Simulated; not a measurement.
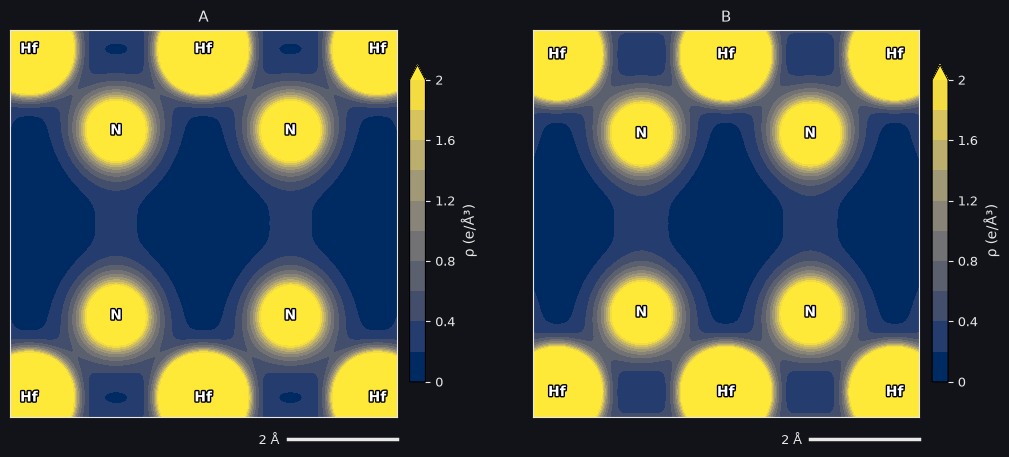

Hf3N4. The valence pseudo-density of two cells that differ in size, on the (011) plane of each (indices in the axes of the calculation cell), at one length scale and on one colour scale; one has 12.0 and the other 13.2 Å³ an atom.

Space group Fd-3m; a cell that goes back to a database of computed crystals (as listed there, or changed since), not necessarily the ambient phase.

Method: DFT r2SCAN, scalar-relativistic, plane waves, PAW.

### Which panel shows the smaller cell, and what does the compression change?

Panel B is the smaller cell, by 9 % in volume. From the larger cell to the smaller, one Hf–N contact goes from 2.19 to 2.13 Å, and the density at its midpoint from 0.63 to 0.74 e/Å³; Hf–Hf goes from 3.20 to 3.10 Å, and the density at its midpoint from 0.19 to 0.22 e/Å³; the pressure goes from 0.0 to 26 GPa; the Kohn–Sham gap goes from 1.3 eV to 1.1 eV.

Wall time of the runs with 14 atoms in the input: r2SCAN relaxation, 31 s; r2SCAN single point, 35 s. They ran on 4 threads of virtual AMD Turin (Zen 5). This isn't a like-for-like benchmark. The hosts were shared, so the times are rough. The program was a development build.
